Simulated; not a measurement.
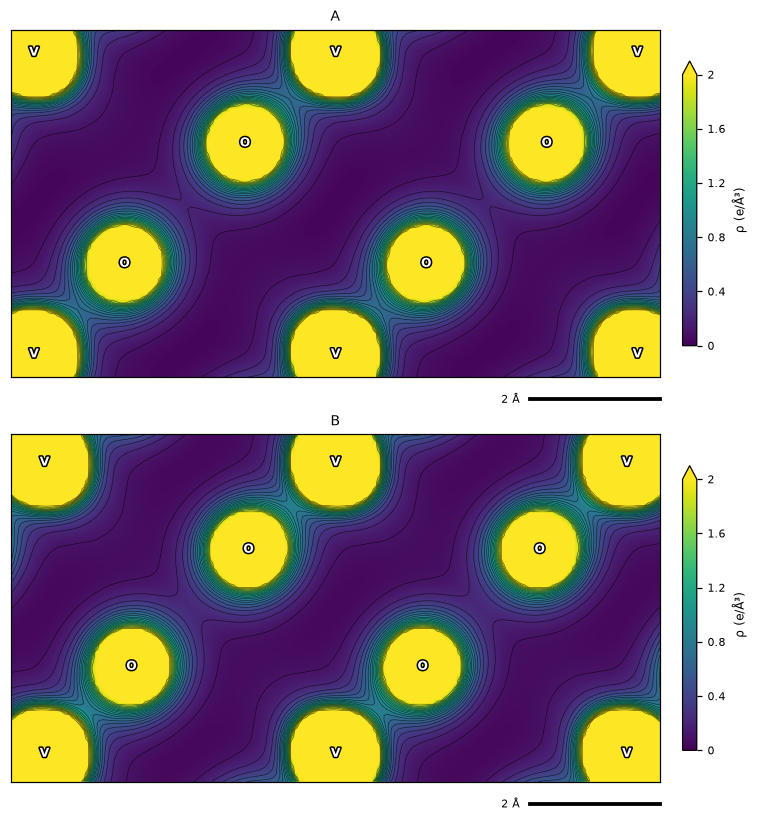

VO₂. The valence pseudo-density of two cells that differ in size and shape, on the (001) plane of each (indices in the axes of the calculation cell), at one length scale and on one colour scale; one has 10.1 and the other 11.1 Å³ an atom.

Computed with DFT PBE+U, scalar-relativistic, plane waves, PAW.

Core electrons are frozen (PAW), and the valence fields are smoothed inside the atomic spheres.

Question: Which panel shows the smaller cell, and what does the compression change?

Answer: Panel B is the smaller cell, by 9 % in volume. From the larger cell to the smaller, the shortest V–O contact goes from 1.97 to 1.90 Å, and the density at its midpoint from 0.69 to 0.83 e/Å³; the pressure goes from −18 to 0.0 GPa; the Kohn–Sham gap goes from 0.61 eV to 0.88 eV.

Of two timed runs behind this (inputs of 6 atoms), the shorter took 34 s of wall time and the longer 48 s, on 2 threads of Intel Xeon Platinum 8559C (Emerald Rapids). The hosts were shared, so the times are rough. The program was a development build.
